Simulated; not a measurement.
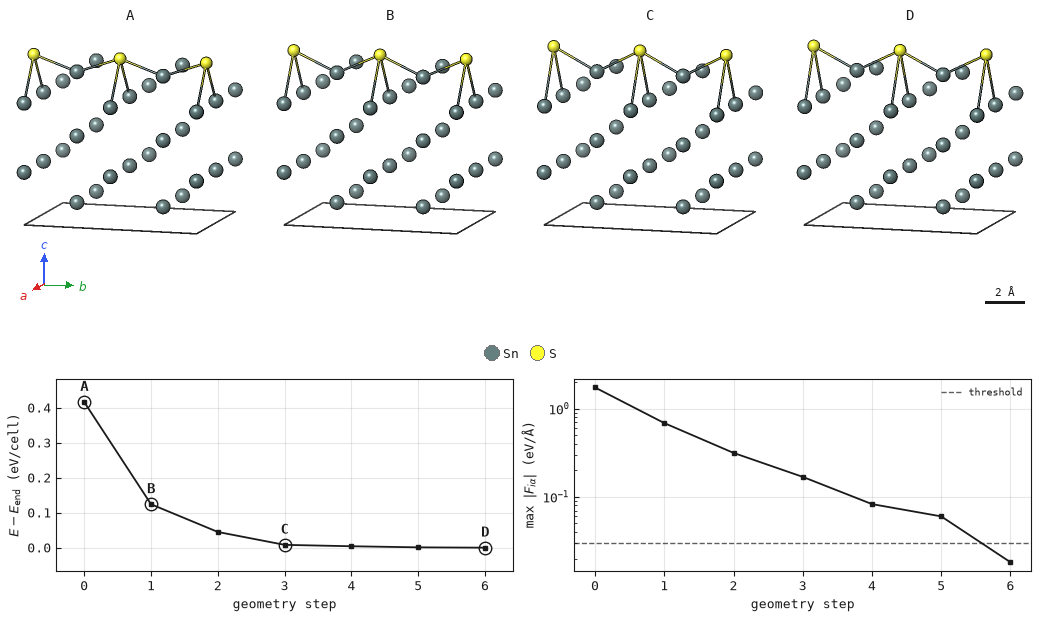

Frames of a constrained relaxation of a slab of composition Sn10S (cut from the I4/mmm phase), marked on the history of the run. The picture is a ball-and-stick view of the 1 × 2 repeat of the cell, outlined in the plane, without the vacuum, seen slightly off an axis.

Case: S put at a bridge Sn-Sn site. The slab is the (1 0 0) face of Sn with S on it. 4 atoms are held fixed.

Computed with an electronic-structure code, DFT PBE, scalar-relativistic, plane waves, PAW.

The input:
```yaml
crystal:
  lattice:
    - [6.9621627756, 0.0, 0.0]
    - [0.0, 4.6186495791, 0.0]
    - [0.0, 0.0, 25.9621627756]
  atoms:
    - { symbol: Sn, position: [0.25, 0.5, 0.3273995343] }
    - { symbol: Sn, position: [0.75, 0.5, 0.3273995343] }
    - { symbol: Sn, position: [0.5, 0.0, 0.394440971] }
    - { symbol: Sn, position: [0.0, 0.0, 0.394440971] }
    - { symbol: Sn, position: [0.75, 0.5, 0.4606868391] }
    - { symbol: Sn, position: [0.25, 0.5, 0.4606868391] }
    - { symbol: Sn, position: [0.0, 0.0, 0.5331761446] }
    - { symbol: Sn, position: [0.5, 0.0, 0.5331761446] }
    - { symbol: Sn, position: [0.25, 0.5, 0.5895399631] }
    - { symbol: Sn, position: [0.75, 0.5, 0.5895399631] }
    - { symbol: S, position: [0.75, 0.0, 0.6203540369] }
basis:
  ecutwfc: 420
kpoints:
  mp_grid: { grid: [4, 6, 1] }
hamiltonian:
  xc: pbe
scf:
  occupations: { method: gaussian, width: 0.1 }
output:
  forces: true
  eigenvalues: true
  write_density: true
  write_potential: true
  elf: true
  volumetric_format: npy
relax:
  adjacent_minimum: "off"
  f_tol: 0.03
  max_steps: 70
  constraints: [{ sites: [0, 1, 2, 3] }]
efield:
  axis: 3
  dipole_correction: true
  ramp_width: 0.04
```

Command:
```bash
dft run input.yaml --threads 2 --pin off --max-ram 5120MiB --backend cpu --events-out ev --progress --plain --runs-dir out
```

Q: Describe the path.

A: The energy falls by 0.416 eV per cell of the calculation in 6 geometry steps. The largest force component left free by the constraints goes from 1.7 to 0.018 eV/Å. S11 moves most: 0.43 Å along the normal (+c). By element the largest moves are S 0.43 Å, Sn 0.38 Å. The cell doesn't change. Some distances before and after: Sn7–S11 2.855 → 3.320 Å, Sn10–S11 2.444 → 2.582 Å. Bond angles that change, for instance: S11–Sn10–S11 141.8° → 126.9°, Sn10–S11–Sn10 141.8° → 126.9°. From step 0 to 1: S11 moves most (0.19 Å), energy −0.292 eV per cell of the calculation. From step 1 to 3: Sn9 moves most (0.24 Å), energy −0.116 eV per cell of the calculation. From step 3 to 6: Sn9 moves most (0.08 Å), energy −8.1 meV per cell of the calculation.

| step | E − E(0), meV/atom | largest force component, eV/Å |
| --- | --- | --- |
| 0 | 0.00 | 1.7351 |
| 1 | -26.56 | 0.6853 |
| 2 | -33.77 | 0.3148 |
| 3 | -37.12 | 0.1684 |
| 4 | -37.48 | 0.0827 |
| 5 | -37.77 | 0.0600 |
| 6 | -37.85 | 0.0181 |

Limits of the set-up: the periodic images lie only 4.6 Å apart, so the values are limited by the cell's size.

Cost: the PBE relaxation behind this (11 atoms in its input) needed 6.8 min of wall time on 2 threads of Arm Neoverse V1, with a peak memory of 1.5 GiB. The host was shared, so the time is rough. The program was a development build.
